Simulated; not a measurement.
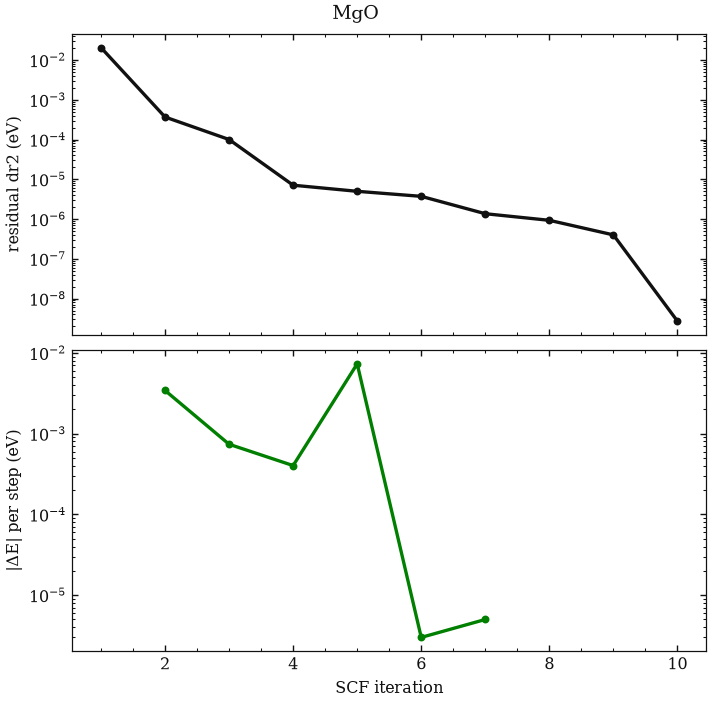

The plot shows the SCF iterations of a calculation: density residual dr2, step-to-step change of the Harris–Foulkes energy. Energy differences below 3 × 10⁻⁶ eV aren't drawn. The starting density is a sum of atomic densities corrected by a trained network.

MgO (8 atoms in the cell), run with an electronic-structure code.

```
crystal:
  lattice:
    - [4.2703, 0.0, 0.0]
    - [0.0, -4.2703, 0.0]
    - [0.0, 0.0, -4.2703]
  atoms:
    - { symbol: Mg, position: [0.0099352286, 0.4900647714, 0.5] }
    - { symbol: Mg, position: [0.5, 0.0, 0.5] }
    - { symbol: Mg, position: [0.5, 0.5, 0.0] }
    - { symbol: Mg, position: [0.0, 0.0, 0.0] }
    - { symbol: O, position: [0.5, 0.0, 0.0] }
    - { symbol: O, position: [0.0, 0.5, 0.0] }
    - { symbol: O, position: [0.0, 0.0, 0.5] }
    - { symbol: O, position: [0.5, 0.5, 0.5] }
basis:
  ecutwfc: 420
  ecutrho_ratio: 1
kpoints:
  mp_grid: { grid: [6, 6, 6] }
hamiltonian:
  xc: pbe
scf:
  occupations: { method: gaussian, width: 0.05 }
  max_iter: 75
output:
  forces: true
  eigenvalues: true
  stress: true
```

Launched with:
```bash
dft run input.yaml --threads 2 --pin off --max-ram 5120MiB --backend cpu --events-out ev --progress --plain --runs-dir out
```

How did this run end?

Answer. Converged, in 10 iterations. The residual falls at every step.

What is the residual at the start and at the end?

Answer. It starts near 0.02 and ends near 3 × 10⁻⁹ eV.

Is anything amiss with this input?

Answer. The input holds an odd setting (a density cutoff under four times that of the waves). The SCF closed, but its energy differs from that of a run with usual settings by more than 1 meV per atom.

Of two timed runs behind this (inputs of 8 atoms), the shorter took 5.3 s of wall time and the longer 5.7 s, on 2 threads of Arm Neoverse V2. For example: PBE single point, 5.3 s. The hosts were shared, and the program was a development build.
